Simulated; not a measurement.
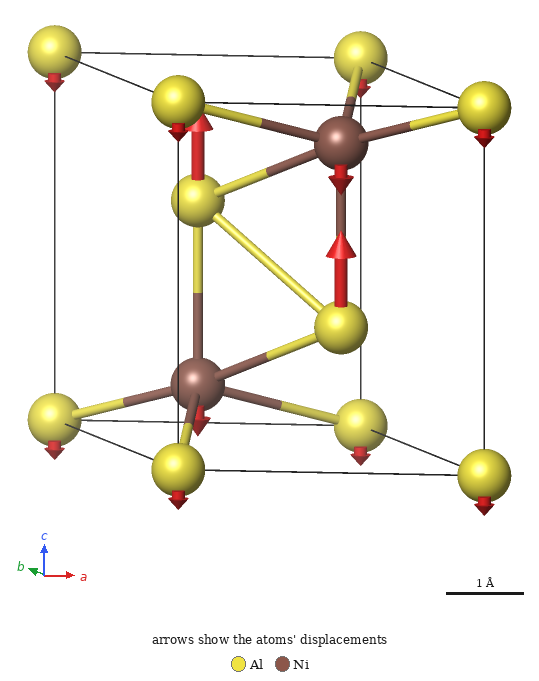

One vibrational mode of solid Al$_{3}$Ni$_{2}$ at the zone centre. The red arrows give the relative displacements of the atoms. Style: ball-and-stick. Shown: the cell of the calculation, slightly off an axis.

The calculation used DFT PBE, scalar-relativistic, plane waves, PAW.

Input file:
```yaml
crystal:
  lattice:
    - [4.0441869574, 0.0, 0.0]
    - [-2.0220934787, 3.5023686427, 0.0]
    - [0.0, 0.0, 4.9064808604]
  atoms:
    - { symbol: Al, position: [0.0, 0.0, 0.0] }
    - { symbol: Al, position: [0.3333333333, 0.6666666667, 0.6474270999] }
    - { symbol: Al, position: [0.6666666667, 0.3333333333, 0.3525729001] }
    - { symbol: Ni, position: [0.3333333333, 0.6666666667, 0.1466142294] }
    - { symbol: Ni, position: [0.6666666667, 0.3333333333, 0.8533857706] }
basis:
  ecutwfc: 420
kpoints:
  mp_grid: { grid: [12, 12, 8] }
hamiltonian:
  xc: pbe
scf:
  occupations: { method: fermi_dirac, width: 0.15 }
output:
  eigenvalues: true
phonons:
  method: dfpt
  eigenvectors: true
  qmesh: [2, 2, 2]
  temperatures: { t_max: 1000, t_step: 100 }
  qpath:
    path:
      - [[0.0, 0.0, 0.0], [0.5, 0.0, 0.0], [0.33333333, 0.33333333, 0.0], [0.0, 0.0, 0.0], [0.0, 0.0, 0.5], [0.5, 0.0, 0.5], [0.33333333, 0.33333333, 0.5], [0.0, 0.0, 0.5]]
      - [[0.5, 0.0, 0.5], [0.5, 0.0, 0.0]]
      - [[0.33333333, 0.33333333, 0.5], [0.33333333, 0.33333333, 0.0]]
    npoints: 8
```

Command:
```bash
dft run input.yaml --threads 1 --pin off --max-ram 2560MiB --backend cpu --events-out ev --progress --plain --runs-dir out
```

The frequencies depend somewhat on the k-mesh and the smearing.

Give the symmetry, activity and frequency of this mode.

This is the A₂u mode at 341 cm⁻¹, optical level 6 of 8, counted from below, infrared-active by symmetry. The Al (2d) sublattice moves against the Ni and Al (1a) sublattices, along c; the kinetic energy is shared as Al 75 %, Ni 25 %. The crystal is a metal, so free carriers screen the infrared response.

Limits of the set-up: an element that often carries a moment was run without spin polarisation.

The PBE phonon run behind this took 36 min of wall time on one thread of Arm Neoverse V1, with a peak memory of 1.6 GiB. The host was shared, and the program was a development build.
